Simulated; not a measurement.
## Band-structure calculation of Y

System: Y (P6₃/mmc, 2 atoms in the cell).
Method: DFT, PBE, all-electron LAPW, scalar-relativistic, no spin polarisation.

The structure derives from an entry of the Crystallography Open Database.

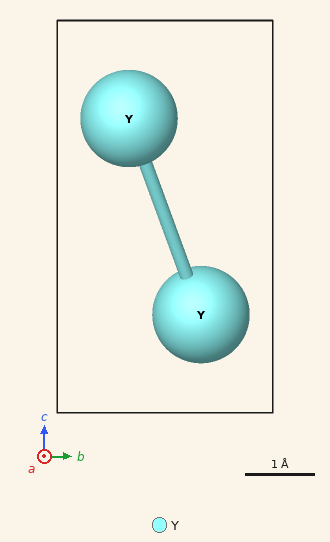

Fig. 1: The structure (ball-and-stick view of the cell of the calculation, along the a axis). Near neighbours in the crystal (not all of them lie inside the picture): Y has 12 Y at 3.56 to 3.65 Å.

**The input**
```yaml
crystal:
  lattice:
    - [3.6514992371, 0.0, 0.0]
    - [-1.8257496185, 3.1622911012, 0.0]
    - [0.0, 0.0, 5.7474]
  atoms:
    - { symbol: "Y", position: [0.3333333333, 0.6666666667, 0.25] }
    - { symbol: "Y", position: [0.6666666667, 0.3333333333, 0.75] }
kpoints:
  mp_grid: { grid: [12, 12, 7] }
  band_path:
    path:
      - [0.0, 0.0, 0.0]
      - [0.5, 0.0, 0.0]
      - [0.3333333333, 0.3333333333, 0.0]
      - [0.0, 0.0, 0.0]
      - [0.0, 0.0, 0.5]
      - [0.5, 0.0, 0.5]
      - [0.3333333333, 0.3333333333, 0.5]
      - [0.0, 0.0, 0.5]
      - [0.5, 0.0, 0.5]
    npoints: 14
scf:
  occupations: { method: fermi_dirac, width: 0.08 }
hamiltonian:
  xc: pbe
  pseudopotentials: { kind: all_electron, lapw: { basis_error: 0.00025 } }
output:
  forces: true
  stress: true
  eigenvalues: true
  populations: true
  dos: { projected: true, de: 0.2, e_range: [-14, 8] }
```

Machine: 1 thread of Arm Neoverse V2, 24 GiB of memory available, shared host.

Launch command:
```bash
dft run input.yaml --threads 1 --pin off --max-ram 2048MiB --backend cpu --events-out ev --progress --plain --runs-dir out
```

**What the program printed**
```
Y: projections on atomic orbitals take those of the free atom 1s2 2s2 2p6 3s2 3p6 3d10 4s2 4p6 4d1 5s2, of charge +0.00 (hamiltonian.pseudopotentials.projection_atoms)
LAPW: plane waves up to 6.351 Å⁻¹, error target 2.5e-4 eV per atom; small_component_spin mean_spin; Y in spheres of 1.782 Å, 21 of its electrons in bands, Dirac shells [] (how accurate: hamiltonian.pseudopotentials.lapw.basis_error, Limitations)
Engine: dft, aarch64-unknown-linux-gnu
Pseudopotentials: kind: all_electron
Pseudopotential: Y, LAPW, valence charge 21, lapw/all_electron/scalar/gaussian/Y, Koelling and Harmon's equation, gaussian nucleus
Functional definition: PBE
  parameter kappa = 0.804
  parameter beta = 0.06672455060314922
  exchange = pbe_x(kappa = kappa, mu = beta*pi^2/3)
  correlation = pbe_c(beta = beta)
Crystal: 2 atoms, lattice volume = 66.366 Å³
Basis set: ecut = 153.65681856814055 eV, 299 PW (Γ), exchange–correlation at level 2
Bands: 26, of which v1, the nominal top of the filled ones, is band 21 counted from 1 (20 counted from 0)
Symmetry: 24 space group operations
Space group: P63/mmc (ITA 194), of the structure as read, at distance tolerance 4.0e-5 Å
k-points: 76 of 1008
Non-local potential: Y, projectors of the file, none
Initial density: superposition of atomic densities (chi_scale 0.1, normalization cell)
Initial wavefunctions: plane waves of lowest kinetic energy (no species holds an atomic orbital)
Functional: x = pbe(κ = 0.804, μ = 0.2195149727645171), c = pbe(β = 0.06672455060314922)
iter 1 solved again at ethr=1.52e-4 eV; its pass at ethr=1.00e-1 eV (dr2=6.37e-2 eV) is discarded
SCF iter   1: F=—  HF=-184238.713394 eV  |F-HF|=—  |Δ(HF+E_count)|=         —  Δρ=9.28e-3  dr2=6.44e-2  ethr=1.52e-4  ⟨swp⟩=3.1  Hψ=12423  notcnv=0
preconditioner: auto → Kerker (q_TF=auto, 2.528 Å⁻¹)  [metal: Δε(μ)=0.010 eV  Ē_g=2.984 eV  σ=0.080 eV  W_gap=0.03  n_scr=22 (ndim 8)  ℏωp=11.2 eV  f_vac=0.000  D(μ)=3.99/eV (n_scr^D=36)]
SCF iter   2: F=—  HF=-184238.672531 eV  |F-HF|=—  |Δ(HF+E_count)|=   4.09e-2  Δρ=6.01e-3  dr2=2.98e-2  ethr=1.52e-4  ⟨swp⟩=2.0  Hψ=6236  notcnv=0
SCF iter   3: F=—  HF=-184238.672047 eV  |F-HF|=—  |Δ(HF+E_count)|=   4.84e-4  Δρ=3.12e-3  dr2=9.15e-3  ethr=7.10e-5  ⟨swp⟩=2.0  Hψ=6227  notcnv=0
SCF iter   4: F=—  HF=-184238.673000 eV  |F-HF|=—  |Δ(HF+E_count)|=         —  Δρ=1.04e-3  dr2=1.20e-3  ethr=2.18e-5  ⟨swp⟩=2.0  Hψ=6223  notcnv=0
the basis was enlarged: its passes take 1.2 MiB over the memory plan, 1 of 1 planned eigensolver slots
iter 5 solved again at ethr=2.16e-7 eV; its pass at ethr=2.85e-6 eV (dr2=9.08e-5 eV) is discarded
SCF iter   5: F=—  HF=-184238.673056 eV  |F-HF|=—  |Δ(HF+E_count)|=   5.57e-5  Δρ=2.96e-4  dr2=9.08e-5  ethr=2.16e-7  ⟨swp⟩=2.0  Hψ=10326  notcnv=0
SCF iter   6: F=—  HF=-184238.673053 eV  |F-HF|=—  |Δ(HF+E_count)|=   2.30e-6  Δρ=1.15e-4  dr2=1.19e-5  ethr=2.16e-7  ⟨swp⟩=2.0  Hψ=6227  notcnv=0
SCF iter   7: F=—  HF=-184238.673054 eV  |F-HF|=—  |Δ(HF+E_count)|=   3.86e-7  Δρ=1.51e-5  dr2=2.07e-7  ethr=2.82e-8  ⟨swp⟩=2.0  Hψ=6227  notcnv=0
SCF iter   8: F=-184238.673054 eV  HF=-184238.673054 eV  |F-HF|=1.89e-9  |Δ(HF+E_count)|=   2.65e-8  Δρ=4.83e-6  dr2=2.20e-8  ethr=4.94e-10  ⟨swp⟩=2.9  Hψ=6330  notcnv=0
SCF 1 converged in 8 iterations: F = -184238.673054 eV  dr2 = 2.20e-8
NSCF: frozen V_eff on 113 k-points
SCF converged after 8 iterations
Free energy (F): -184238.673054 eV
Harris-Foulkes:  -184238.673054 eV  (|F-HF|=1.89e-9)
Internal energy: -184238.589929 eV  (E = F + TS)
E sigma→0 (E₀):  -184238.631492 eV
Entropy (-TS):   -0.083125 eV (-41.562 meV/atom)
Fermi energy:    10.664653 eV
--- Per-component energies (eV) ---
  E_band       = -2915.441028
  E_kinetic    = 189999.348275
  E_xc         = -5969.182127
  E_electrostatic = -368268.756077  (all electrons and nuclei)
  E_smearing   = -0.083125  (= −TS)
  E_closure    = 0.000000  (closes the sum)
  E_atoms      = -184229.463799  (free atoms, spherical and without spin; not in F)
  Σ components = -184238.673054   (vs F -184238.673054, Δ=0.00e0)
  Basis errors (estimates in eV, not in F): energy 3.5e-5 per atom: plane waves 2.4e-5 (1.3e-5 summed), levels above the bands 3.0e-17, relativity 1.3e-8, radial functions 1.1e-5, core shells 7.5e-8; eigenvalues (radial functions only) 3.0e-7; not estimated: angular momenta, meshes, grids; target (lapw.basis_error) 2.5e-4; muffin-tin radii Y 1.782 Å
--- Forces (eV/Å), atoms counted from 1 ---
  atom   1  Y      0.00000000     0.00000000     0.00000000
  atom   2  Y     -0.00000000     0.00000000    -0.00000000
  max |Σ_I F_I| component: 1.85e-17 eV/Å
--- Stress (GPa, compression-positive) ---
       -0.127576       0.000000       0.000000
        0.000000      -0.127576      -0.000000
        0.000000      -0.000000      -0.665439
  P = ⅓ Tr σ = -0.3069 GPa (-3.069 kbar)
--- Band table (eV; the first three rows and the last of 76) ---
  k-point 0: bands = ["-135.0346", "-135.0346", "-135.0345", "-135.0345", "-135.0345", "-135.0345", "-135.0289", "-135.0289", "-135.0289", "-135.0289", "-32.0133", "-31.9436", "-12.2885", "-11.8274", "-11.8274", "-11.7423", "-11.7423", "-11.7149", "6.0311", "8.8302", "11.4934", "12.4130", "12.4130", "12.6818", "13.0041", "13.0041"]
  k-point 1: bands = ["-135.0346", "-135.0346", "-135.0345", "-135.0345", "-135.0345", "-135.0345", "-135.0289", "-135.0289", "-135.0289", "-135.0289", "-32.0099", "-31.9471", "-12.2615", "-11.8232", "-11.8232", "-11.7465", "-11.7465", "-11.7449", "6.1620", "8.7274", "11.3898", "12.3427", "12.3427", "12.5540", "12.8943", "12.8943"]
  k-point 2: bands = ["-135.0346", "-135.0346", "-135.0345", "-135.0345", "-135.0345", "-135.0345", "-135.0289", "-135.0289", "-135.0289", "-135.0289", "-32.0003", "-31.9568", "-12.1853", "-11.8280", "-11.8115", "-11.8115", "-11.7584", "-11.7584", "6.5384", "8.3696", "11.2914", "12.2172", "12.2609", "12.2609", "12.6543", "12.6543"]
  k-point 75: bands = ["-135.0346", "-135.0346", "-135.0345", "-135.0345", "-135.0345", "-135.0345", "-135.0289", "-135.0289", "-135.0289", "-135.0289", "-31.9401", "-31.9401", "-12.1649", "-12.1649", "-12.0554", "-12.0142", "-11.8167", "-11.8167", "10.2605", "10.2829", "10.2829", "10.3012", "11.0980", "11.0980", "13.1953", "13.6372"]
--- Löwdin populations: 2 sites ---
  site symbol       q [e]
     0      Y     38.9346
     1      Y     38.9346
  spilling = 0.001677 (of n_electrons = 78.000000)
```

**File dos.tsv**
```
# E-E_F[eV]	g_bin_mean(E)[states/eV]	N(E)
# format = dft-dos/2
# fermi_ev = 10.664653
# fermi_mp_grid = 12 12 7
# fermi_mp_shift = 0 0 0
# tetrahedron_fermi_ev = 10.658067
# g_bin_mean(E): the states in a bin one row spacing wide, centred on E, divided by that spacing. States that the method places at a single energy (under output.dos.method: tetrahedron, those of a tetrahedron whose four corners have one energy) are counted whole in the row whose bin holds that energy (on the edge of two bins, in the lower row). The sum of g_bin_mean over a run of rows, times the row spacing, is the number of states from half a spacing under the first of them to half a spacing over the last (a plain sum, not the trapezoid rule).
-14.000000	0.000000e0	3.600000e1
-13.800000	0.000000e0	3.600000e1
-13.600000	0.000000e0	3.600000e1
-13.400000	0.000000e0	3.600000e1
-13.200000	0.000000e0	3.600000e1
-13.000000	0.000000e0	3.600000e1
-12.800000	0.000000e0	3.600000e1
-12.600000	0.000000e0	3.600000e1
-12.400000	0.000000e0	3.600000e1
-12.200000	0.000000e0	3.600000e1
-12.000000	0.000000e0	3.600000e1
-11.800000	0.000000e0	3.600000e1
-11.600000	0.000000e0	3.600000e1
-11.400000	0.000000e0	3.600000e1
-11.200000	0.000000e0	3.600000e1
-11.000000	0.000000e0	3.600000e1
-10.800000	0.000000e0	3.600000e1
-10.600000	0.000000e0	3.600000e1
-10.400000	0.000000e0	3.600000e1
-10.200000	0.000000e0	3.600000e1
-10.000000	0.000000e0	3.600000e1
-9.800000	0.000000e0	3.600000e1
-9.600000	0.000000e0	3.600000e1
-9.400000	0.000000e0	3.600000e1
-9.200000	0.000000e0	3.600000e1
-9.000000	0.000000e0	3.600000e1
-8.800000	0.000000e0	3.600000e1
-8.600000	0.000000e0	3.600000e1
-8.400000	0.000000e0	3.600000e1
-8.200000	0.000000e0	3.600000e1
-8.000000	0.000000e0	3.600000e1
-7.800000	0.000000e0	3.600000e1
-7.600000	0.000000e0	3.600000e1
-7.400000	0.000000e0	3.600000e1
-7.200000	0.000000e0	3.600000e1
-7.000000	0.000000e0	3.600000e1
-6.800000	0.000000e0	3.600000e1
-6.600000	0.000000e0	3.600000e1
-6.400000	0.000000e0	3.600000e1
-6.200000	0.000000e0	3.600000e1
-6.000000	0.000000e0	3.600000e1
-5.800000	0.000000e0	3.600000e1
-5.600000	0.000000e0	3.600000e1
-5.400000	0.000000e0	3.600000e1
-5.200000	0.000000e0	3.600000e1
-5.000000	0.000000e0	3.600000e1
-4.800000	0.000000e0	3.600000e1
-4.600000	1.725668e-2	3.600005e1
-4.400000	1.189603e-1	3.601421e1
-4.200000	1.819709e-1	3.604363e1
-4.000000	2.334206e-1	3.608597e1
-3.800000	2.829562e-1	3.613729e1
-3.600000	3.412314e-1	3.619921e1
-3.400000	4.238017e-1	3.627752e1
-3.200000	4.487259e-1	3.636404e1
-3.000000	4.761101e-1	3.645646e1
-2.800000	5.699934e-1	3.655849e1
-2.600000	6.699645e-1	3.668313e1
-2.400000	7.785912e-1	3.682786e1
-2.200000	9.322456e-1	3.699658e1
-2.000000	1.205409e0	3.720676e1
-1.800000	1.825866e0	3.749305e1
-1.600000	1.860078e0	3.789186e1
-1.400000	1.911085e0	3.827262e1
-1.200000	2.057743e0	3.864718e1
-1.000000	2.345809e0	3.910644e1
-0.800000	2.301603e0	3.956676e1
-0.600000	2.514908e0	4.007901e1
-0.400000	2.650334e0	4.053488e1
-0.200000	3.633564e0	4.114604e1
0.000000	4.600585e0	4.203654e1
0.200000	3.649896e0	4.289893e1
0.400000	1.741499e0	4.338982e1
0.600000	1.662024e0	4.372289e1
0.800000	1.842037e0	4.405757e1
1.000000	3.516856e0	4.452763e1
1.200000	4.980684e0	4.545332e1
1.400000	4.627044e0	4.647461e1
1.600000	3.677939e0	4.729610e1
1.800000	3.343939e0	4.791352e1
2.000000	4.457276e0	4.871026e1
2.200000	3.215544e0	4.952514e1
2.400000	2.209253e0	5.003242e1
2.600000	8.045159e-1	5.034382e1
2.800000	1.078910e0	5.052062e1
3.000000	1.425328e0	5.078848e1
3.200000	1.030305e0	5.103409e1
3.400000	8.900460e-1	5.122010e1
3.600000	8.181217e-1	5.139048e1
3.800000	7.095101e-1	5.154559e1
4.000000	5.850233e-1	5.167325e1
4.200000	5.272046e-1	5.178234e1
4.400000	4.667408e-1	5.189178e1
4.600000	2.650696e-1	5.195623e1
4.800000	9.063408e-2	5.199484e1
5.000000	2.385056e-3	5.200000e1
5.200000	0.000000e0	5.200000e1
5.400000	0.000000e0	5.200000e1
5.600000	0.000000e0	5.200000e1
5.800000	0.000000e0	5.200000e1
6.000000	0.000000e0	5.200000e1
6.200000	0.000000e0	5.200000e1
6.400000	0.000000e0	5.200000e1
6.600000	0.000000e0	5.200000e1
6.800000	0.000000e0	5.200000e1
7.000000	0.000000e0	5.200000e1
7.200000	0.000000e0	5.200000e1
7.400000	0.000000e0	5.200000e1
7.600000	0.000000e0	5.200000e1
7.800000	0.000000e0	5.200000e1
8.000000	0.000000e0	5.200000e1
```

**File populations.tsv**
```
# site	symbol	l	j	q
# orbitals = lowdin
# n_electrons = 78.000000
# spilling = 0.001677
# projection_atom_Y: 1s2 2s2 2p6 3s2 3p6 3d10 4s2 4p6 4d1 5s2
0	Y	0_1S	-	1.999998
0	Y	0_2S	-	1.999888
0	Y	0_3S	-	1.997924
0	Y	0_4S	-	1.958708
0	Y	0_5S	-	0.869348
0	Y	1_2P	-	6.000000
0	Y	1_3P	-	5.999900
0	Y	1_4P	-	5.973741
0	Y	2_3D	-	9.999982
0	Y	2_4D	-	2.135115
1	Y	0_1S	-	1.999998
1	Y	0_2S	-	1.999888
1	Y	0_3S	-	1.997924
1	Y	0_4S	-	1.958708
1	Y	0_5S	-	0.869348
1	Y	1_2P	-	6.000000
1	Y	1_3P	-	5.999900
1	Y	1_4P	-	5.973741
1	Y	2_3D	-	9.999982
1	Y	2_4D	-	2.135115
```

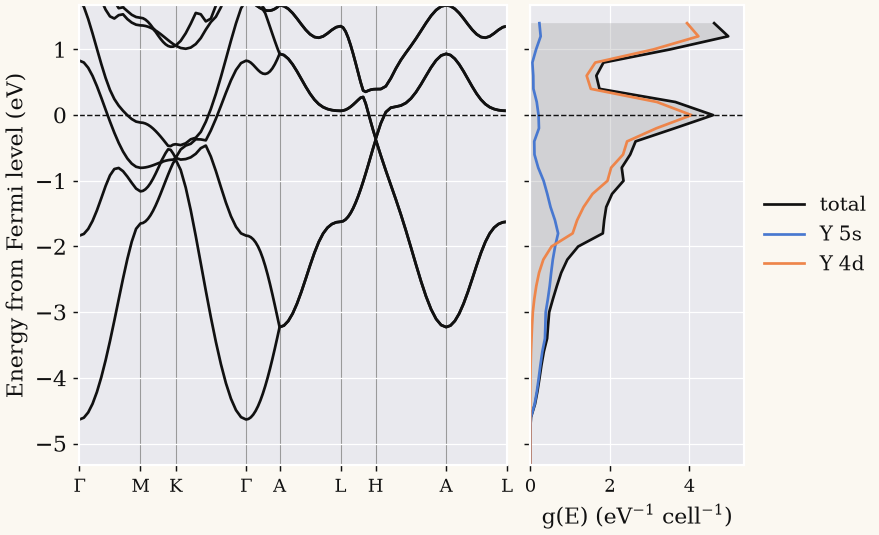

Fig. 2: Band structure along Γ–M–K–Γ–A–L–H–A–L and density of states (projected on atomic shells), with energies from the Fermi level. Bands cross the Fermi level: a metal at this level of theory.

**Results in brief**

```csv
quantity,value
outcome,converged
space group (tolerance 0.01 Å),P6₃/mmc (194)
electrons in bands,42
free energy,−184238.6731 eV
Fermi energy,10.665 eV
pressure,−0.31 GPa
electronic character,metal
largest force (length of the vector),under 0.001 eV/Å
wall time,19 s
peak memory,0.37 GiB
```
